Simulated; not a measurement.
# Hf (P6/mmm): settings compared, part 2 of 2

The steps go on from the part before.

## (5) Relaxation of cell and atoms, PBEsol+D4

Input file input.yaml:

```yaml
crystal:
  lattice:
    - [4.962329544, 0.0, 0.0]
    - [-2.481164772, 4.297503447, 0.0]
    - [0.0, 0.0, 3.08623225]
  atoms:
    - { symbol: Hf, position: [0.0, 0.0, 0.0] }
    - { symbol: Hf, position: [0.3333333333, 0.6666666667, 0.5] }
    - { symbol: Hf, position: [0.6666666667, 0.3333333333, 0.5] }
hamiltonian:
  xc: pbesol
  pseudopotentials: { kind: paw }
  dispersion: d4
kpoints:
  mp_grid: { grid: [6, 6, 9] }
scf:
  occupations: { method: fermi_dirac, width: 0.05 }
output:
  forces: true
  stress: true
  eigenvalues: true
  write_density: true
  write_potential: true
  elf: true
  volumetric_format: npy
relax:
  f_tol: 0.01
  max_steps: 40
  cell: { stress_tol: 0.05 }
```

Potentials or basis: built-in PAW.

On the command line:

```bash
$ dft run input.yaml --threads 2 --pin off --max-ram 5632MiB --backend cpu --events-out ev --progress --plain --runs-dir out
```

The log of the run:

```text
Warning: RAYON_NUM_THREADS=2 ignored (pool sized by the plan → 2); use --threads N
Engine: dft, aarch64-unknown-linux-gnu
Pseudopotentials: kind: paw
Pseudopotential: Hf, paw, valence charge 26, recommended cutoff 420 eV (normal), Hf.paw
Functional definition: PBEsol
  exchange = pbesol_x
  correlation = pbesol_c
Crystal: 3 atoms, lattice volume = 65.816 Å³
Basis set: ecut = 420 eV, 1301 PW (Γ), exchange–correlation on 72×72×48 points (8 copies of the dense FFT grid, shifted against one another)
[... 110 lines left out ...]
       -0.000000      -0.000000       0.007273
  P = ⅓ Tr σ = 0.0099 GPa (0.099 kbar)
--- Band table (eV; the first three rows and the last of 35) ---
  k-point 0: bands = ["-41.0651", "-40.7960", "-40.6746", "-9.8783", "-9.8783", "-9.8631", "-9.8631", "-9.4259", "-9.1700", "-9.0655", "-9.0105", "-9.0105", "8.9401", "8.9439", "8.9850", "8.9850", "8.9949", "8.9949", "9.0347", "9.2218", "9.2377", "9.2419", "9.2419", "9.2795", "9.2795", "9.2846", "9.2846", "9.2913", "9.2951", "9.2951", "9.3355", "9.3438", "9.3438", "13.3696", "18.0703", "20.0910", "20.0910", "20.1008", "20.1253", "20.1253", "21.8535", "22.8925", "22.8925", "23.6245", "23.6245", "23.6656", "23.6656"]
  k-point 1: bands = ["-41.0609", "-40.7927", "-40.6709", "-9.8692", "-9.8692", "-9.8467", "-9.8467", "-9.4914", "-9.2521", "-9.1333", "-9.0135", "-9.0135", "8.9407", "8.9444", "8.9897", "8.9897", "8.9936", "8.9936", "9.0268", "9.2223", "9.2377", "9.2466", "9.2466", "9.2779", "9.2779", "9.2832", "9.2878", "9.2878", "9.2945", "9.2945", "9.3273", "9.3438", "9.3438", "13.6788", "18.4162", "19.7995", "19.7995", "19.9487", "19.9487", "20.6210", "22.1963", "22.7276", "22.7276", "23.4448", "23.4448", "24.0705", "24.0705"]
  k-point 2: bands = ["-41.0501", "-40.7843", "-40.6616", "-9.8460", "-9.8460", "-9.8040", "-9.8040", "-9.6521", "-9.4573", "-9.3018", "-9.0223", "-9.0223", "8.9423", "8.9457", "8.9903", "8.9903", "9.0018", "9.0018", "9.0084", "9.2238", "9.2377", "9.2585", "9.2585", "9.2640", "9.2743", "9.2743", "9.2893", "9.2893", "9.2997", "9.2997", "9.3084", "9.3437", "9.3440", "14.5354", "19.1314", "19.1314", "19.1840", "19.5148", "19.5148", "22.1211", "22.6550", "22.6550", "22.9950", "22.9950", "23.2215", "24.7697", "24.7697"]
  k-point 34: bands = ["-41.0296", "-40.7067", "-40.7067", "-10.1535", "-9.8997", "-9.8997", "-9.6613", "-9.5495", "-9.5495", "-9.4239", "-9.4239", "-8.9376", "8.9421", "8.9442", "8.9797", "8.9797", "8.9803", "9.0255", "9.0255", "9.2428", "9.2428", "9.2455", "9.2698", "9.2698", "9.2798", "9.2857", "9.2857", "9.2868", "9.2868", "9.3072", "9.3203", "9.3203", "9.3250", "17.1978", "18.6087", "18.6087", "19.5069", "19.5523", "19.5523", "21.2117", "21.2117", "22.1380", "22.1380", "23.7620", "24.1479", "25.5911", "27.4246"]
--- Relaxed structure (4 steps of the walk, 3 accepted, 1 SCFs on fresh bases) ---
  F+E_penalty+E_count = -46794.36855077 eV   max|allowed force component| = 1.604e-16 eV/Å   (the final SCF, on the basis selected at the relaxed cell)
  cell:  # Å, volume = 63.6970 Å³
    - [4.903497625021825, 0.0, 0.0]
    - [-2.4517488125109126, 4.246553510665563, 0.0]
    - [0.0, 0.0, 3.058979622284876]
  atoms:
    - { symbol: Hf, position: [3.367514026413909e-36, -4.045806540428483e-36, 0.0] }
    - { symbol: Hf, position: [0.3333333333333333, 0.6666666666666666, 0.5000000000000001] }
    - { symbol: Hf, position: [0.6666666666666666, 0.3333333333333333, 0.5000000000000001] }
```

Run time: 20 s. Hardware: 2 threads of Arm Neoverse V2, shared host; peak memory 0.41 GiB.

Results:

| Property | Result |
| --- | --- |
| Free energy | -46794.3686 eV |
| Relaxed volume | 21.23 Å³/atom |
| Relaxed cell | a = 4.903 Å, b = 4.903 Å, c = 3.059 Å, α = 90.00°, β = 90.00°, γ = 120.00° |
| Space group after relaxing (to 0.05 Å) | P6/mmm (No. 191) |
| Energy gained by relaxing | 8.1 meV/atom |
| Ionic steps | 4 |
| Pressure after relaxing | 0.0 GPa |
| Band gap on the k mesh | none (metal or under the smearing width) |

The path:
```tsv
step	energy change (eV)	largest force (eV/Å)	volume (Å³)
1	0.0000	0.0000	65.82
2	-0.0247	0.0000	63.82
3	-0.0248	0.0000	63.70
4	-0.0242	0.0000	63.70
```

Final structure:
```cif
data_structure
_symmetry_space_group_name_H-M 'P 1'
_symmetry_Int_Tables_number 1
_cell_length_a 4.9035
_cell_length_b 4.9035
_cell_length_c 3.0590
_cell_angle_alpha 90.000
_cell_angle_beta 90.000
_cell_angle_gamma 120.000
_cell_volume 63.70
loop_
_atom_site_label
_atom_site_type_symbol
_atom_site_fract_x
_atom_site_fract_y
_atom_site_fract_z
_atom_site_occupancy
Hf1 Hf 0.00000 0.00000 0.00000 1
Hf2 Hf 0.33333 0.66667 0.50000 1
Hf3 Hf 0.66667 0.33333 0.50000 1
```

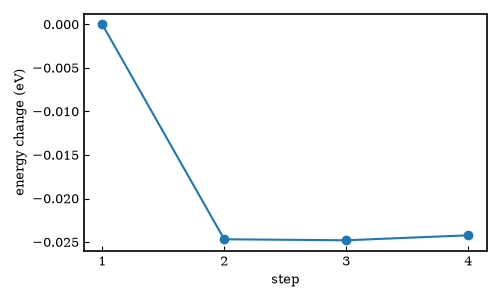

Energy along the run.

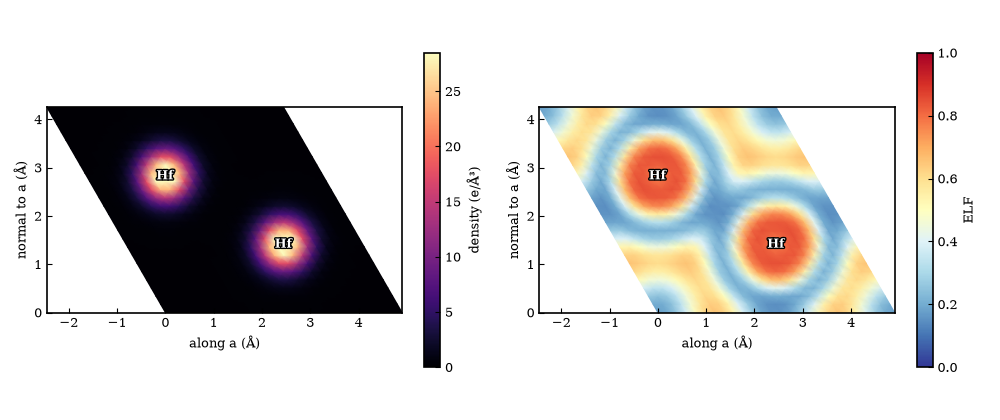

Density (left) and ELF (right) in the ab plane at z = 0.500 (fractional), which holds Hf. Only atoms in the plane are labelled; the density scale stops at 28.48 e/Å³. Both are smooth PAW fields of the valence electrons: close to the nuclei they are not physical.

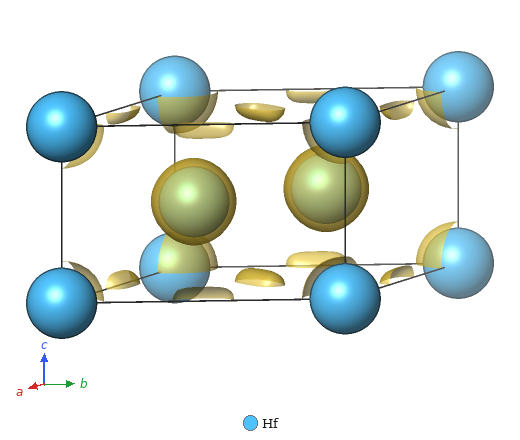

Surface of ELF = 0.66, just under the lower of the main maxima, in one cell; it is cut at the cell's faces.

The highest ELF values outside the cores: 0.72 between the atoms, 2.1 Å from Hf.

Caveat: the plane-wave basis is chosen anew once the cell has moved, so the energies of steps on either side of that aren't comparable; pairwise dispersion overbinds metals, which lowers pressure and volume; the PAW data sets come from PBE, with cores solved anew for the run's functional, which leaves a small shift of forces and pressure. Spin-orbit coupling is left out, which matters for the levels of Hf.

## (6) Overview

| level | gap on the mesh (eV) | pressure (GPa) | relaxed volume (Å³/atom) |
| --- | --- | --- | --- |
| PBEsol | none | 0.0 | 21.41 |
| PBEsol+D3(BJ) | none | 0.0 | 20.66 |
| PBEsol+D3(BJ)-ATM | none | 0.0 | 20.77 |
| PBEsol+D4 | none | 0.0 | 21.23 |

Alike in all rows: task relaxation of cell and atoms; potentials or basis built-in PAW; no spin polarisation; cell relaxed; k mesh 6 × 6 × 9; cutoff (eV) 420; smearing fermi-dirac 0.05 eV.

Caveats: the plane-wave basis is chosen anew once the cell has moved, so the energies of steps on either side of that aren't comparable; the PAW data sets come from PBE, with cores solved anew for the run's functional, which leaves a small shift of forces and pressure; pairwise dispersion overbinds metals, which lowers pressure and volume (some runs).

Absolute energies hang on the potentials; compare differences alone.
